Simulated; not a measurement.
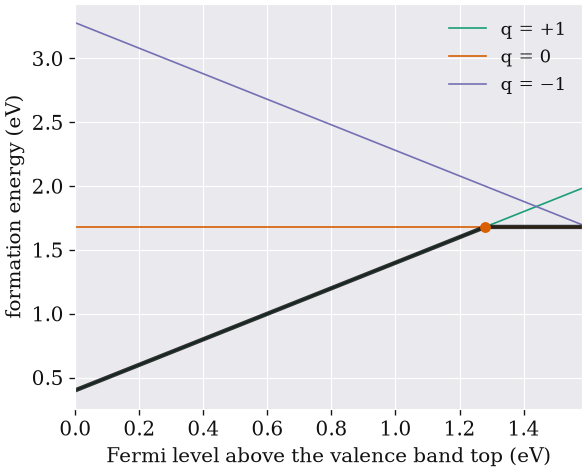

Plotted: formation energy of each charge state against the Fermi level for substitution (removed Ga, added Ge) in GaP. The thick line follows the lowest charge state; the axis spans the host's computed gap.

Cell as given: a = 3.893 Å, b = 3.893 Å, c = 3.893 Å, α = 60.00°, β = 60.00°, γ = 60.00°; 2 atoms.

How it was computed, with an electronic-structure code: charge states of a point defect in a periodic supercell, each relaxed, energies over the elements' standard states with the Fermi level at the host's valence band top, point-charge and potential alignment terms added, no band filling term, levels over that top; plane waves with PAW datasets; energies extrapolated to zero smearing. Level: PBE, allowed.

host atoms in supercell 32; wave cutoff 420 eV; k mesh 2×2×2; occupations Gaussian; smearing width 0.01 eV; k shift (0.5, 0.5, 0.5) (mesh steps); start displacement 0 Å; defect kind substitution; removed element Ga; added element Ge; defect place (0, 0, 0) (fraction of the host cell vector); host gap 1.583 eV; static dielectric xx yy zz (12.85, 12.85, 12.85).

**At which Fermi levels does the stable charge change?**

The stable charge changes at 1.28 eV (+1/0) above the valence band top.

**Which charge is stable in p-type, intrinsic and n-type conditions?**

Of the charges run, the lowest is +1 at the valence band top, +1 at mid-gap and 0 at the conduction band bottom, 1.58 eV higher.

**What is the formation energy at mid-gap?**

With the Fermi level at mid-gap the formation energy is 1.2 eV against the elements' standard states.

Limits of the calculation: a crossing between the sampled k points may be missed; charged cell in a neutralising background; coarse k mesh; fractional moment from partly filled bands; narrow smearing for a metal; potential alignment in doubt; small supercell; symmetry that the supercell leaves at the site kept.

Wall times with 32 atoms in the input: PBE single point, 14 s; PBE relaxation (3 runs), 43 to 97 s each. They ran on 4 threads of Arm Neoverse V1. Launch command: `dft run input.yaml --threads 4 --pin off --max-ram 6144MiB --backend cpu --events-out ev --progress --plain --runs-dir out`. The times give a sense of scale, and aren't a controlled comparison. The machines were shared, and the program was a development build.
